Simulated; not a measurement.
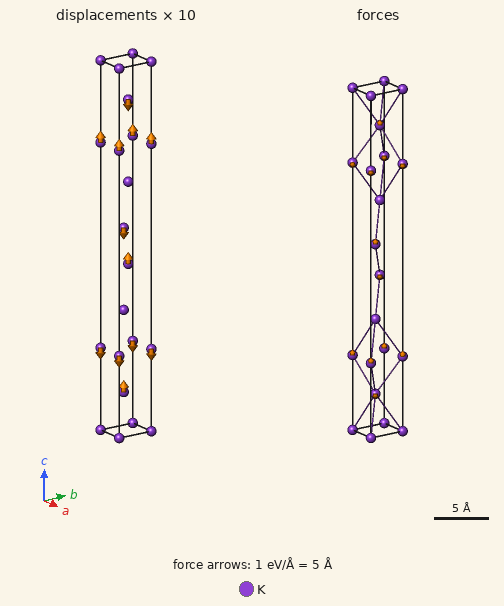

Left: a symmetric starting cell of K, with orange arrows for the displacements applied to it (without the part that the change of the cell carries along). Right: the displaced structure with the computed forces. Besides, the cell is strained by −7.4 % along c and −1.4 % across it (volume −10.1 %). A ball-and-stick model of the conventional cell (3 times the calculation's cell), seen slightly off an axis. Lengths and directions refer to the drawn axes.

The calculation used DFT PBE, scalar-relativistic, plane waves, PAW. Settings: plane-wave cutoff 420 eV; k-point mesh 12 × 12 × 12; occupations gaussian; smearing width 0.1 eV; no spin polarisation.

Question: Where do the forces point?

Answer: Atoms are displaced by 0.11 Å relative to the cell. No relaxation follows. The starting cell wasn't computed here and needn't be at equilibrium, so the pressure needn't be due to the change alone. Among the bonded contacts that change: K–K 4.763 → 4.330 to 4.597 Å. The space group stays R-3m (No. 166). The pressure is 0.3 GPa (not all of it need come from the change, since the unchanged cell can be under pressure at this level too). The principal stresses (compression positive) are 0.5 GPa along c and 0.2 GPa across it. The largest forces, 0.11 eV/Å, act on 2 K atoms of the calculation's cell. The forces point straight back along the displacements (cosine −1.00).

Timing: the PBE single point behind this (3 atoms in its input) took 1.7 min of wall time on one thread (processor not recorded). Command: `dft run input.yaml --threads 1 --pin off --max-ram 1331MiB --backend cpu --events-out ev --progress --plain --runs-dir out`. The program was a development build.
